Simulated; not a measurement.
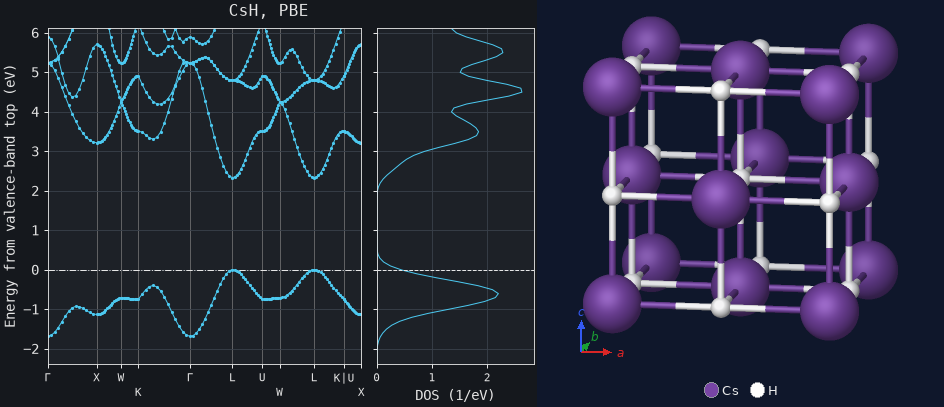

Band structure and density of states, beside the structure. Energies are counted from the top of the valence band. The DOS curve is built from the levels of the k mesh with Gaussians 0.55 eV wide, which also blur the band edges; ripples of that width can come from the mesh.

Structure: rocksalt CsH, space group Fm-3m, 2 atoms in the primitive cell; cubic a = 6.376 Å.

Computed with an electronic-structure code: PBE, built-in PAW, no spin polarisation, no spin-orbit coupling, 7×7×7 k mesh, 420 eV cutoff.

### What does the band structure say about the gap?

The bands leave a gap. The gap along this path is 2.33 eV and direct: both edges lie at L.

### How many bands meet at the valence-band top?

The top valence level at L is a single band, not degenerate (spin aside).

### How much do the top valence band and the lowest conduction band disperse along the path?

The top valence band spans 1.7 eV and the lowest conduction band 2.9 eV.

### What are the direct gaps at L, Γ and X?

The direct gaps are 2.33 eV at L, 6.93 eV at Γ and 4.35 eV at X.

Spin-orbit coupling is left out, which matters for Cs. LDA, GGA and most meta-GGA functionals understate gaps.

Timing: the PBE band structure behind this (2 atoms in its input) needed 1.6 s of wall time on 2 threads of Arm Neoverse V2, with a peak memory of 0.31 GiB. Command: `dft run input.yaml --threads 2 --pin off --max-ram 5632MiB --backend cpu --events-out ev --progress --plain --runs-dir out`. The host was shared, so the time is rough. The program was a development build.
